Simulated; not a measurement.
# Calculations on SrTiO3

**1. Relaxation**

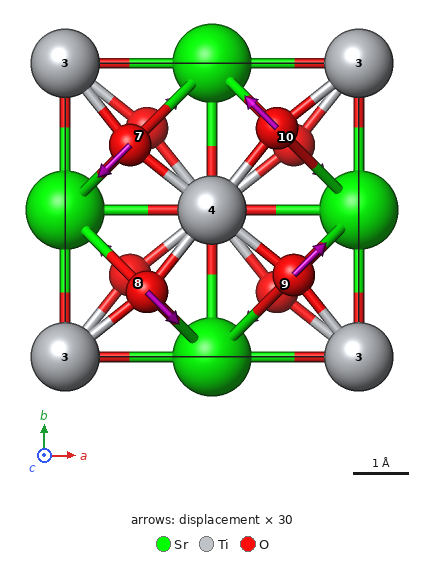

This is a relaxation of solid SrTiO₃ (set up in I4/mcm). The starting structure is drawn; purple arrows show the displacements (the part carried along by the change of the cell is left out), 30 times their true length.

The picture is a ball-and-stick view of the conventional cell (2 times the calculation's cell), seen along the c axis. Lengths and directions refer to the drawn axes.

Case: volume × 0.94, shape and atoms relaxed.

All numbers below come from DFT PBEsol, scalar-relativistic, plane waves, PAW. Set-up: plane-wave cutoff 420 eV; k-point mesh 8 × 8 × 8; occupations gaussian; smearing width 0.02 eV; no spin polarisation; cell relaxed at fixed volume; force threshold 0.01 eV/Å; at most 30 steps.

Which element moves most?

Oxygen: up to 0.028 Å, against 0.000 Å for strontium.

What happened in the run?

The energy falls by 2.1 meV per cell of the calculation in 3 accepted moves (5 points after the start). Largest force component: 0.022 eV/Å at the start, 0.00041 eV/Å at the end. The pressure goes from 13.03 to 12.84 GPa. The line search rejected the trial step at point 3 of the run, counted from 0. The SCF was repeated once at an unchanged geometry on a basis and grid sized afresh for the cell, which shifted the energy by 0.1 meV per cell of the calculation at most. The largest moves relative to the cell, 0.028 Å, are those of O atoms. Sr and Ti stay in place. The drawn cell changes at constant volume: a = b 5.371 → 5.365 Å (−0.1 %), c 7.662 → 7.678 Å (+0.2 %). Some distances before and after: O–Sr 2.854 → 2.876 Å, O–Sr 2.550 → 2.533 Å, O–Ti 1.916 → 1.920 Å. The space group stays I4/mcm (No. 140).

**2. Relaxation**

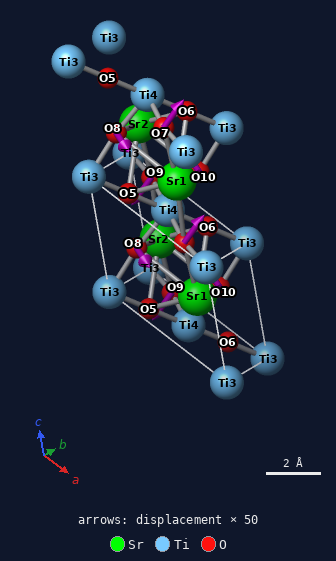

This is a relaxation of a crystal of SrTiO3 (set up in I4/mcm). The starting structure is drawn; purple arrows show the displacements, magnified 50 times.

The picture is a ball-and-stick view of the cell of the calculation, repeated 1 × 1 × 2 with one cell outlined, seen slightly off an axis.

Case: volume × 1.03, shape and atoms relaxed.

Method: DFT PBEsol, scalar-relativistic, plane waves, PAW.

Input file:
```yaml
crystal:
  lattice:
    - [-2.770710269, 2.770710269, 3.942972379]
    - [2.770710269, -2.770710269, 3.942972379]
    - [2.770710269, 2.770710269, -3.942972379]
  atoms:
    - { symbol: Sr, position: [0.75, 0.25, 0.5] }
    - { symbol: Sr, position: [0.25, 0.75, 0.5] }
    - { symbol: Ti, position: [0.0, 0.0, 0.0] }
    - { symbol: Ti, position: [0.5, 0.5, 0.0] }
    - { symbol: O, position: [0.25, 0.25, 0.0] }
    - { symbol: O, position: [0.75, 0.75, 0.0] }
    - { symbol: O, position: [0.7253545269, 0.2253545269, 0.9507090539] }
    - { symbol: O, position: [0.2253545269, 0.2746454731, 0.5] }
    - { symbol: O, position: [0.2746454731, 0.7746454731, 0.0492909461] }
    - { symbol: O, position: [0.7746454731, 0.7253545269, 0.5] }
basis:
  ecutwfc: 420
kpoints:
  mp_grid: { grid: [8, 8, 8] }
hamiltonian:
  xc: pbesol
scf:
  occupations: { method: gaussian, width: 0.02 }
output:
  forces: true
  stress: true
  eigenvalues: true
relax:
  adjacent_minimum: "off"
  f_tol: 0.01
  max_steps: 30
  cell: { stress_tol: 0.1, fix: [volume] }
```

Run as
```bash
dft run input.yaml --threads 2 --pin off --max-ram 5120MiB --backend cpu --events-out ev --progress --plain --runs-dir out
```

**Atoms of which element are displaced furthest, and by how much?**

Oxygen: up to 0.027 Å, against 0.000 Å for strontium.

**Describe the change and its energy.**

The largest moves relative to the cell, 0.027 Å, are those of O7, O8, O9 and O10. O7 goes along [1 1 2]. Sr and Ti stay in place. The drawn cell changes at constant volume: a = b = c 5.559 → 5.557 Å (0.0 %). Among the contacts that change: Sr1–O10 2.919 → 2.898 Å, Sr1–O10 (another image) 2.647 → 2.664 Å. The space group stays I4/mcm (No. 140). After 2 accepted moves (3 points after the start) the energy has fallen by 0.1 meV per atom. Largest force component: 0.015 eV/Å at the start, 0.0015 eV/Å at the end. Pressure: −5.15 GPa at the start and −5.05 GPa at the end. At 1 point the geometry stayed and the basis and grid were re-selected for the new cell (energy shift of less than 0.05 meV per atom at most each time). The run took 51 s on 2 threads of Arm Neoverse V1, on a shared host, peak memory 0.59 GiB.

**3. A change**

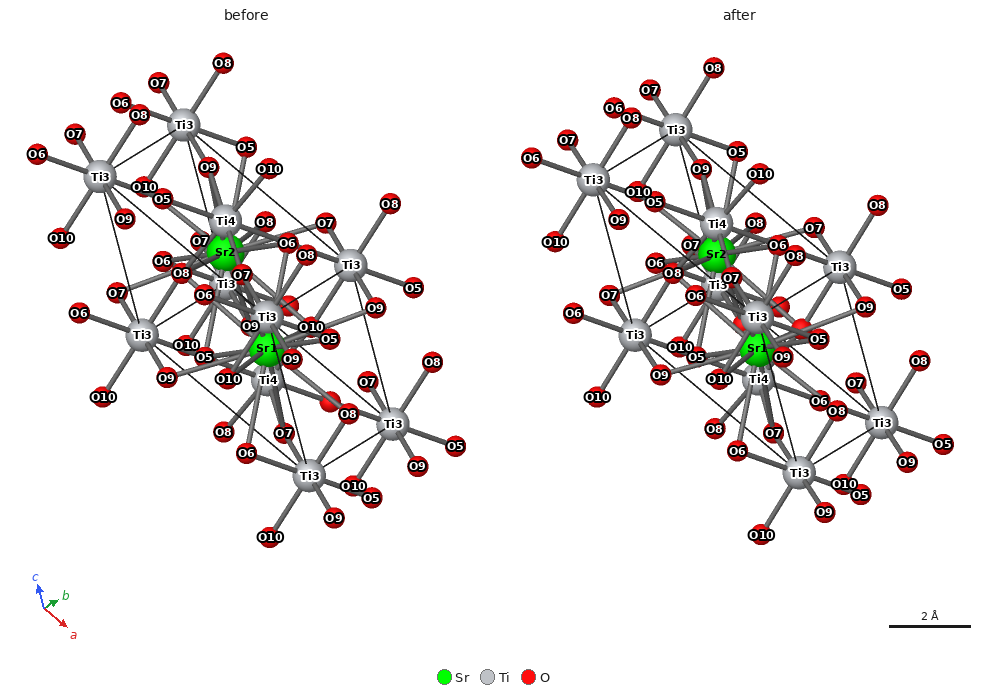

Left: a crystal of SrTiO3 (set up in I4/mcm). Right: the same structure after one change, at the same scale. A ball-and-stick model of the cell of the calculation, seen slightly off an axis.

These are results of DFT PBEsol, scalar-relativistic, plane waves, PAW, not measurements. Set-up: plane-wave cutoff 420 eV; k-point mesh 8 × 8 × 8; occupations gaussian; smearing width 0.02 eV; no spin polarisation.

Question: What was changed?

Answer: The volume is changed by −6.0 %. The cell's shape and the atoms are relaxed at that volume.

Question: How do the computed properties respond?

Answer: The volume changes by −6.0 %, with a = b = c 5.504 → 5.397 Å (−1.9 %), α 120.2° → 120.4°, β 120.2° → 120.4°, γ 89.6° → 89.3°. The largest moves relative to the cell, 0.058 Å, are those of O7, O8, O9 and O10. O9 goes along [1 1 2]. Ti and Sr stay in place. Some distances before and after: O–Sr 2.621 → 2.533 Å, O–Sr 2.744 → 2.682 Å, O–Ti 1.950 → 1.912 to 1.920 Å, O–Sr 2.890 → 2.876 Å. The space group stays I4/mcm (No. 140). It costs 26.8 meV per atom. Pressure: 0.0 GPa before, 12.8 GPa after.
